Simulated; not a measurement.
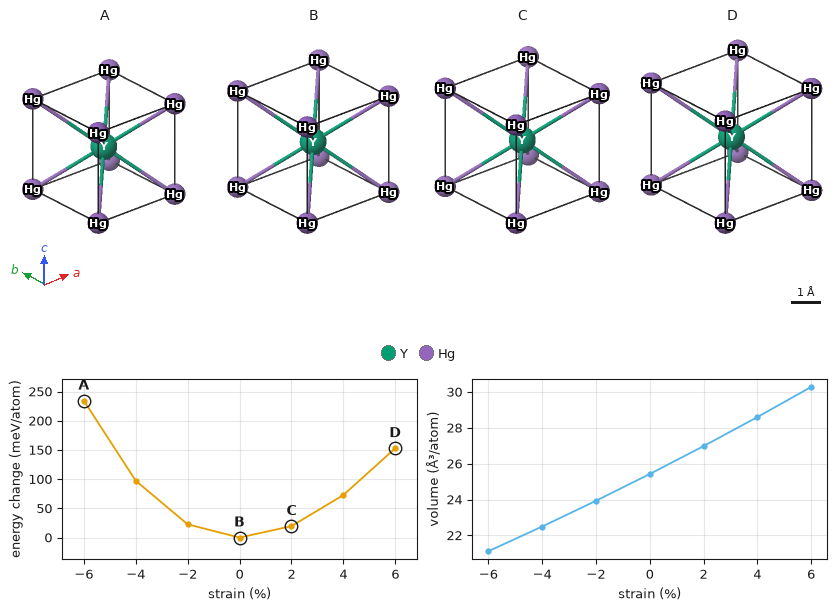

Members of a series of calculations on solid YHg (set up in Pm-3m), marked on the first curve. Style: ball-and-stick. Shown: the cell of the calculation, from a free direction.

These are results of DFT r2SCAN, scalar-relativistic, plane waves, PAW, not measurements. (plane-wave cutoff 500 eV; k-point mesh 14 × 14 × 14; occupations gaussian; smearing width 0.1 eV; no spin polarisation)

Q: Describe the series.

A: Equal strain along all axes, cell held, atoms relaxed. A (strain −6.0 %): energy change 234 meV/atom, volume 21.11 Å³ per atom. B (strain 0.0 %): energy change 0.0 meV/atom, volume 25.42 Å³ per atom. C (strain 2.0 %): energy change 19.5 meV/atom, volume 26.98 Å³ per atom. D (strain 6.0 %): energy change 153 meV/atom, volume 30.28 Å³ per atom. The rest compares A with D. The drawn cell changes as follows: a = b = c 3.482 → 3.927 Å (+12.8 %); the volume changes by +43.4 %. Some distances before and after: Hg–Y 3.016 → 3.401 Å.

Cost: 7 of the runs behind this (r2SCAN single point; inputs of 2 atoms) took 12 to 17 s of wall time each (median 15 s), on one thread of Arm Neoverse V1. The hosts were shared with other jobs. The program was a development build.
